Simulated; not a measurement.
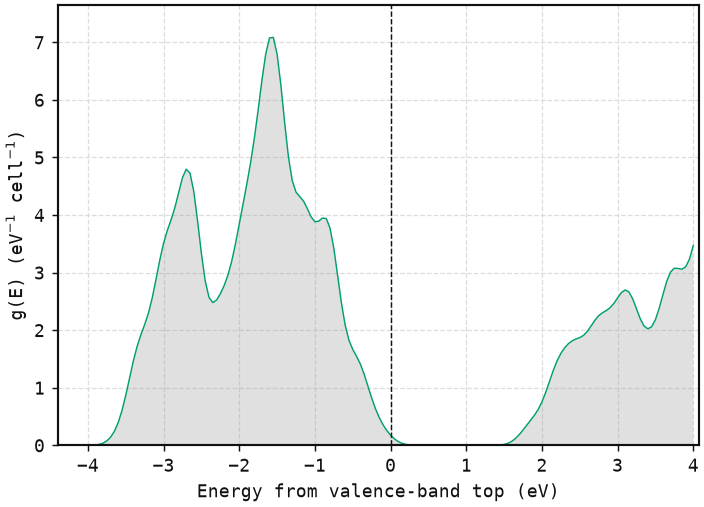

Density of states. Energies are counted from the top of the valence band. The curve is built from the levels of the k mesh with Gaussians 0.3 eV wide, which also blur the band edges.

The input:

```
crystal:
  lattice:
    - [2.0664439791, 1.1930619876, 6.9249805564]
    - [-2.0664439791, 1.1930619876, 6.9249805564]
    - [0.0, -2.3861239752, 6.9249805564]
  atoms:
    - { symbol: Na, position: [0.0, 0.0, 0.0] }
    - { symbol: "Y", position: [0.5, 0.5, 0.5] }
    - { symbol: Se, position: [0.7562869468, 0.7562869468, 0.7562869468] }
    - { symbol: Se, position: [0.2437130532, 0.2437130532, 0.2437130532] }
kpoints:
  mp_grid: { grid: [8, 8, 8] }
  band_path:
    path:
      - [0.0, 0.0, 0.0]
      - [0.5, 0.5, 0.5]
      - [0.8135455274, 0.1864544726, 0.5]
      - [0.5, -0.1864544726, 0.1864544726]
      - [0.5, 0.0, 0.0]
      - [0.3432272363, -0.3432272363, 0.0]
      - [0.6567727637, 0.0, 0.3432272363]
      - [0.5, 0.0, 0.5]
      - [0.0, 0.5, 0.5]
    npoints: 1
hamiltonian:
  xc: pbe
scf:
  occupations: { method: fixed }
  n_extra_bands: 10
magnetization:
  noncollinear: true
  spin_orbit: true
output:
  forces: true
  stress: true
  eigenvalues: true
```

Run as:
```bash
dft run input.yaml --threads 2 --pin off --max-ram 2211MiB --backend cpu --events-out ev --progress --plain --runs-dir out
```

Q: Is there a gap at the Fermi level, and how wide?

A: There is a gap; over the k points computed it is 1.72 eV (indirect; the smallest direct gap is 2.69 eV).

Q: How wide is the upper valence band?

A: The upper group of valence states starts about 3.6 eV under the valence-band top, with a gap beneath it; it holds about 12 electrons a cell.

Q: Where is the tallest peak of the filled states in the window?

A: Within the window shown, the tallest peak of the filled states lies 1.5 eV under the valence-band top, at about 7.1 states per eV and cell.

Time and hardware: the run behind this (4 atoms in its input) took 20 s of wall time on 2 threads of Intel Xeon 6975P-C (Granite Rapids). The host was shared with other jobs. The program was a development build.
